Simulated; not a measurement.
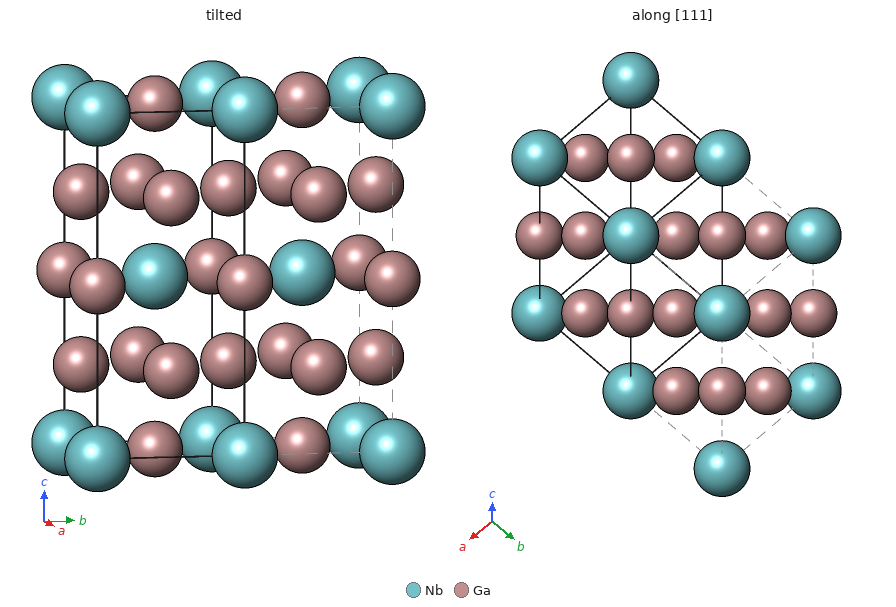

A spheres-only rendering, viewed slightly off an axis and along [111]. Shown are 1×2×1 repeats of the conventional unit cell, one of them outlined in solid lines.

- The material is NbGa3.
- It is body-centred tetragonal, space group I4/mmm (No. 139).
- Cell content 2 Nb, 6 Ga; Z = 2.
- The Nb atoms are each bonded to twelve Ga in a distorted cuboctahedral arrangement. Each Ga atom is coordinated by eight Ga and four Nb in a distorted cuboctahedral arrangement.

Provenance: a measured structure from the Crystallography Open Database. Earlier steps of the study may have refined or changed the cell and positions. The program was used for an electronic-structure calculation on it.

The PBE single point behind this (4 atoms in its input) took 3.1 min of wall time on one thread of Arm Neoverse V1, with a peak memory of 1.5 GiB. The host was shared with other jobs. The program was a development build.
